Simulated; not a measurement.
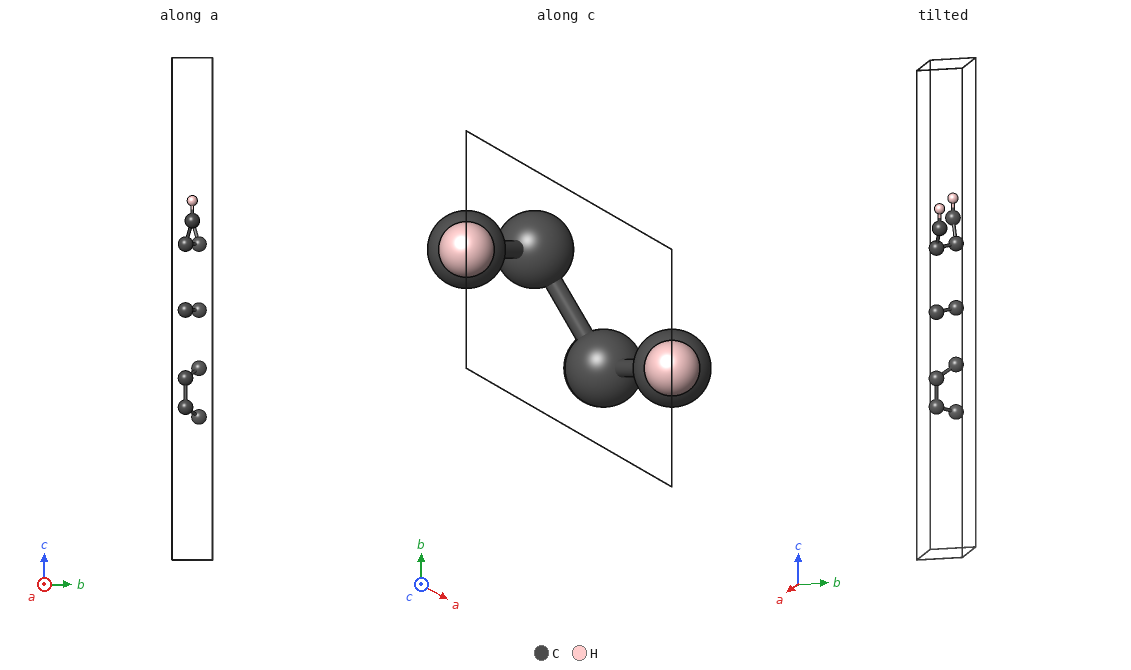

The image is a ball-and-stick drawing of a crystal, viewed along the a axis, along the c axis and slightly off an axis. The simulation cell is drawn as a box.

The structure is one of HC9. Counting shared atoms by their share gives 1 H, 9 C, or 10 atoms. The coordination shell of H holds one C. The numbers of neighbours within bonding distance are C 3 to 4 (mean 3.4). The contacts within bonding distance build C and HC3 layers parallel to (001).

Starting structure: an entry, possibly a prediction, of the Crystallography Open Database, from which, or from its relaxed cell, a slab was cut and an adsorbate added. The atoms were relaxed in a fixed cell with DFT PBEsol, scalar-relativistic, plane waves, PAW, but for four held in place.

Some atoms or directions were held in place while the rest relaxed, and force components of up to 5.6 eV/Å remain.

The PBEsol relaxation behind this (10 atoms in its input) took 2.5 min of wall time on 2 threads of Intel Xeon Platinum 8559C (Emerald Rapids), with a peak memory of 1 GiB. The host was shared with other jobs. The program was a development build.
